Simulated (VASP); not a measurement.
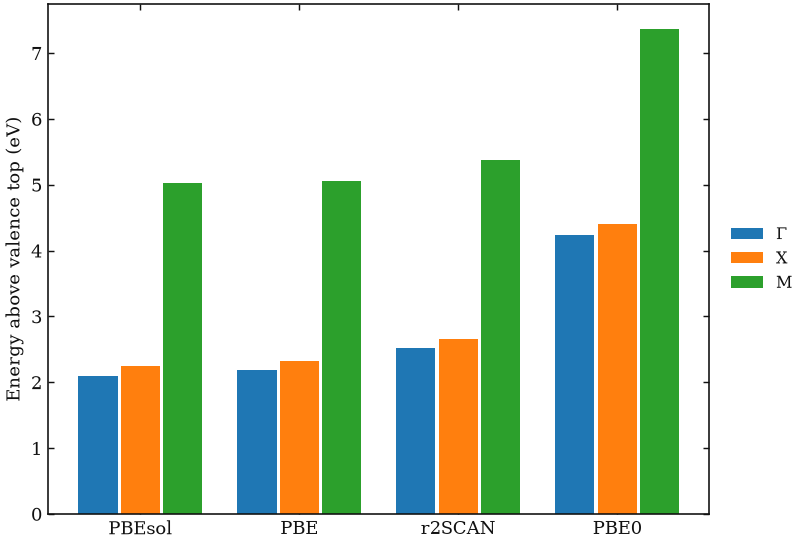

Lowest conduction level at each named k point, counted from the valence-band top at R, by several methods on one cell of cubic perovskite-type KTaO₃, space group Pm-3m, 5 atoms in the cell; cubic a = 3.988 Å. All runs are without spin-orbit coupling and carry no moments.

| method | program | Γ (eV) | X (eV) | M (eV) |
| --- | --- | --- | --- | --- |
| PBEsol | VASP | 2.09 | 2.25 | 5.02 |
| PBE | VASP | 2.18 | 2.33 | 5.06 |
| r2SCAN | VASP | 2.52 | 2.66 | 5.38 |
| PBE0 | VASP | 4.23 | 4.40 | 7.37 |

> Estimate the HSE06 values. It was run as: HSE06, VASP PAW PBE potentials, release 64 (Ta_pv, K_sv, O), 4×4×4 k mesh, 520 eV cutoff, Gaussian smearing of 0.02 eV (VASP).

HSE06 screens off the long-range part of PBE0's exact exchange, so it lies between PBE and PBE0, here 0.73 eV under PBE0 at Γ. HSE06 gives 3.50 eV at Γ, 3.67 eV at X and 6.61 eV at M, which is +1.32 eV from PBE at Γ.

> Does HSE06 shift these levels rigidly from PBE?

The shifts are +1.32 eV at Γ, +1.34 eV at X and +1.55 eV at M, and at points that aren't plotted +1.73 eV (R): over the named points that both runs hold, a spread of 0.41 eV on a mean of 1.49 eV, so one shift describes them only roughly.

> How do the methods rank at Γ?

From low to high: PBEsol 2.09, PBE 2.18, r2SCAN 2.52, HSE06 3.50, PBE0 4.23 eV.

Settings. PBEsol: VASP PAW PBE potentials, release 64 (Ta_pv, K_sv, O), 8×8×8 k mesh, 520 eV cutoff, Gaussian smearing of 0.02 eV (VASP 6.6.1). PBE: VASP PAW PBE potentials, release 64 (Ta_pv, K_sv, O), 8×8×8 k mesh, 520 eV cutoff, Gaussian smearing of 0.02 eV (VASP). r2SCAN: VASP PAW PBE potentials, release 64 (Ta, K_pv, O), 8×8×8 k mesh, 900 eV cutoff, Gaussian smearing of 0.05 eV (VASP 6.6.1). PBE0: VASP PAW PBE potentials, release 64 (Ta_pv, K_sv, O), 4×4×4 k mesh, 520 eV cutoff, Gaussian smearing of 0.02 eV (VASP 6.6.1).

These are five of the 15 methods that were run on this cell. Runs that lie over 0.07 eV from the median of the programs for their method weren't drawn. Spin-orbit coupling is left out, which matters for Ta. PBEsol, r2SCAN, HSE06 and PBE0: the PAW data sets were made with another functional. LDA, GGA and most meta-GGA functionals understate gaps. HSE06 and PBE0: the k mesh is thin for exact exchange.

Wall times with 5 atoms in the input: PBE band structure, 29 s on 2 MPI ranks; PBEsol band structure, 83 s on 2 MPI ranks; HSE06 band structure, 6.6 min on 4 MPI ranks; r2SCAN single point, 6.9 min on one MPI rank; PBE0 band structure, 7.1 min on 4 MPI ranks. They ran on various AMD EPYC and Intel Xeon processors. Launch command of the longest: `mpirun -np 4 vasp_std > vasp.out`. The times give a sense of scale, and aren't a controlled comparison. The hosts were shared with other jobs, which can slow a run.
